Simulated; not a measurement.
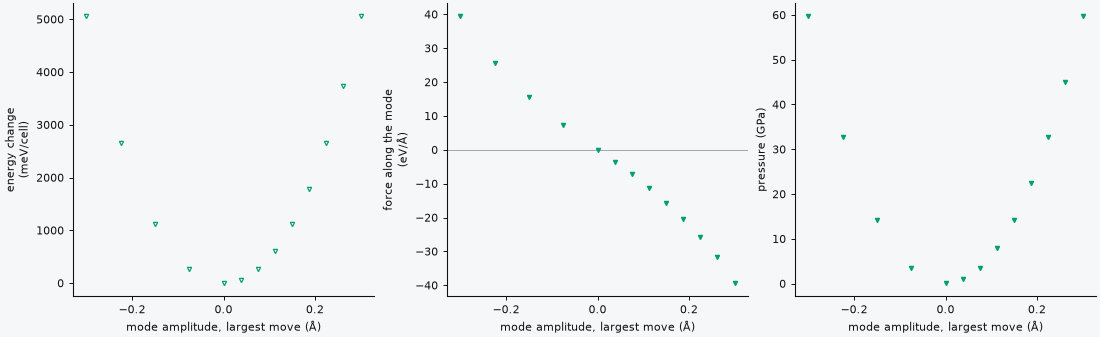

The picture above shows the energy change, force along the mode and pressure against mode amplitude for Pt, space group P6_3/mmc (No. 194).

Cell as given: a = 2.725 Å, b = 4.707 Å, c = 4.720 Å, α = 90.00°, β = 90.00°, γ = 90.00°; 4 atoms.

How it was computed, with an electronic-structure code: a normal mode of the cell frozen into a crystal at growing amplitude, by plane-wave density functional theory with PAW datasets, free energies less that of the undisturbed cell, pressure positive in compression; scalar-relativistic. Level: PBEsol, no spin polarisation.

```csv
setting,value
wave cutoff,420 eV
k mesh,22×14×14
occupations,Gaussian
smearing width,0.15 eV
k shift,"(0, 0, 0) (mesh steps)"
start,relaxed
```

The points at mode amplitude −0.225, −0.075, 0.15 and 0.3 follow from computed ones by symmetry.

The numbers behind the figure:

```
mode amplitude, largest move (Å)  energy change (meV/cell)  force along the mode (eV/Å)  pressure (GPa)
                         -0.3000                    5051.7                         39.4            59.7
                         -0.2250                    2653.8                         25.7            32.6
                         -0.1500                    1115.5                         15.7            14.2
                         -0.0750                     266.9                          7.2             3.6
                          0.0000                       0.0                          0.0             0.1
                          0.0375                      65.9                         -3.5             1.0
                          0.0750                     266.9                         -7.2             3.6
                          0.1125                     612.3                        -11.2             7.9
                          0.1500                    1115.5                        -15.7            14.2
                          0.1875                    1791.1                        -20.4            22.4
                          0.2250                    2653.8                        -25.7            32.6
                          0.2625                    3726.2                        -31.7            45.0
                          0.3000                    5051.7                        -39.4            59.7
```

Run times: 9 of the runs behind this (PBEsol single point; inputs of 4 atoms) needed 15 to 18 s of wall time each (median 17 s), on 2 threads of AMD EPYC 9R45 (Zen 5). Launch command: `dft run input.yaml --threads 2 --pin off --max-ram 5120MiB --backend cpu --events-out ev --progress --plain --runs-dir out`. The hosts were shared, and the program was a development build.
